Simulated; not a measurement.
A series of calculations on Si₂Ni

## 1. Relaxation

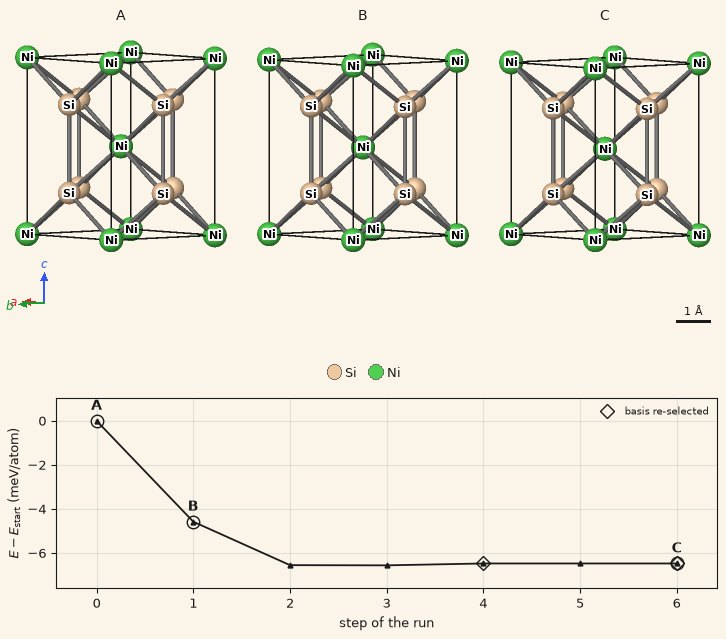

Frames of a relaxation of solid Si$_{2}$Ni (set up in I4/mmm), marked on the history of the run. The picture is a ball-and-stick view of the cell of the calculation, seen from a free direction.

Case: biaxial strain in the a-b plane of +4.0 %; c and atoms relaxed.

Computed with an electronic-structure code, DFT PBEsol, scalar-relativistic, plane waves, PAW. (plane-wave cutoff 420 eV; k-point mesh 10 × 10 × 8; occupations gaussian; smearing width 0.1 eV; no spin polarisation; cell relaxed at fixed a, b, gamma; force threshold 0.008 eV/Å; at most 40 steps)

> Describe the path.

The energy falls by 6.5 meV per atom in 4 accepted moves (6 points after the start). All forces vanish by symmetry, so only the cell relaxes. Pressure: −7.79 GPa at the start and −4.09 GPa at the end. The SCF was repeated twice at an unchanged geometry on a basis and grid sized afresh for the cell, which shifted the energy by 0.1 meV per atom at most. No atom moves by more than 0.005 Å relative to the cell. The drawn cell changes as follows: a = b unchanged at 3.965 Å, c 5.262 → 5.114 Å (−2.8 %); the volume changes by −2.8 %. Among the contacts that change: Si–Si 2.631 → 2.557 Å, Ni–Si 2.379 → 2.359 Å. The space group stays I4/mmm (No. 139). Energy changes below include the shifts from bases selected anew. From step 0 to 1: volume −1.3 %, energy −4.6 meV per atom. From step 1 to 6: volume −1.5 %, energy −1.9 meV per atom.

```csv
step,"E − E(0), meV/atom","pressure, GPa","volume, Å³/atom",note
0,0.00,-7.79,13.786,
1,-4.58,-6.18,13.607,
2,-6.55,-3.91,13.383,
3,-6.56,-4.09,13.400,
4,-6.47,-4.10,13.400,"same geometry, new basis"
5,-6.47,-4.09,13.399,
6,-6.47,-4.09,13.399,"same geometry, new basis"
```

Limits of the set-up: an element that often carries a moment was run without spin polarisation.

## 2. Relaxation

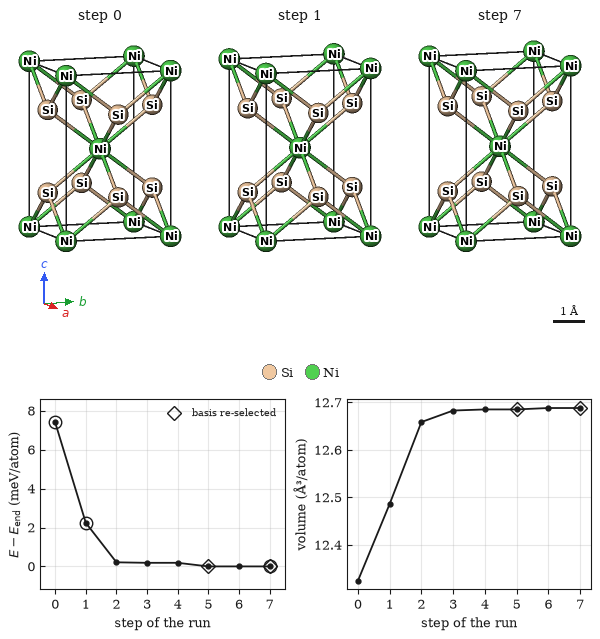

Frames of a relaxation of crystalline Si2Ni (set up in I4/mmm), marked on the history of the run. Style: ball-and-stick. Shown: the cell of the calculation, slightly off an axis.

Case: biaxial strain in the a-b plane of -4.0 %; c and atoms relaxed.

All numbers below come from an electronic-structure code, DFT PBEsol, scalar-relativistic, plane waves, PAW. (plane-wave cutoff 420 eV; k-point mesh 10 × 10 × 8; occupations gaussian; smearing width 0.1 eV; no spin polarisation; cell relaxed at fixed a, b, gamma; force threshold 0.008 eV/Å; at most 40 steps)

What happens along the run?

No atom moves by more than 0.005 Å relative to the cell. The drawn cell changes as follows: a = b unchanged at 3.660 Å, c 5.521 → 5.684 Å (+3.0 %); the volume changes by +3.0 %. Near-neighbour distances that change, for instance: Ni–Si 2.292 → 2.317 Å. The space group stays I4/mmm (No. 139). Over 5 accepted moves (7 points after the start) the energy falls by 7.4 meV per atom. All forces vanish by symmetry, so only the cell relaxes. Pressure: 10.18 GPa at the start and 4.75 GPa at the end. At 2 points the geometry stayed and the basis and grid were re-selected for the new cell (energy shift of 0.2 meV per atom at most each time). Cost: 2.1 min on 1 thread of Arm Neoverse V2, on a shared host, peak memory 0.48 GiB. From step 0 to 1: volume +1.3 %, energy −5.2 meV per atom. From step 1 to 7: volume +1.6 %, energy −2.2 meV per atom.

Limits of the set-up: an element that often carries a moment was run without spin polarisation.

## 3. Series

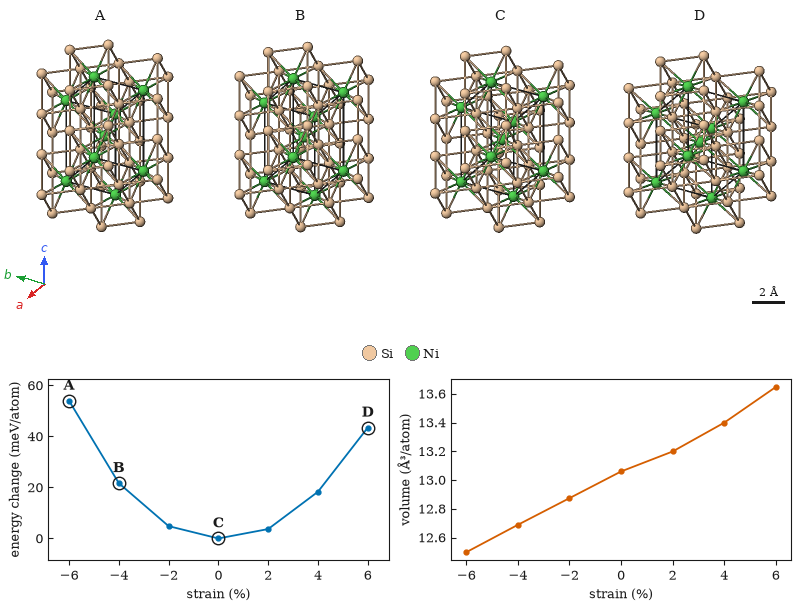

Members of a series of calculations on crystalline Si₂Ni (set up in Fm-3m), marked on the first curve. A ball-and-stick model of the cell of the calculation, seen from a free direction.

The calculation used DFT PBEsol, scalar-relativistic, plane waves, PAW. Settings: plane-wave cutoff 420 eV; k-point mesh 10 × 10 × 8; occupations gaussian; smearing width 0.1 eV; no spin polarisation.

Which kind of strain is it, and how does the structure respond?

Answer. Biaxial strain in the a–b plane, c and atoms relaxed. A (strain −6.0 %): energy change 54.0 meV/atom, volume 12.50 Å³ per atom. B (strain −4.0 %): energy change 21.7 meV/atom, volume 12.69 Å³ per atom. C (strain 0.0 %): energy change 0.0 meV/atom, volume 13.06 Å³ per atom. D (strain 6.0 %): energy change 43.4 meV/atom, volume 13.65 Å³ per atom. The rest compares A with D. Cell: a = b 3.584 → 4.041 Å (+12.8 %), c 5.839 → 5.014 Å (−14.1 %). Volume +9.2 %. Some distances before and after: Si–Si 2.920 → 2.507 Å, Si–Si 2.534 → 2.857 Å, Ni–Si 2.311 → 2.378 Å.

Limits of the set-up: an element that often carries a moment was run without spin polarisation.
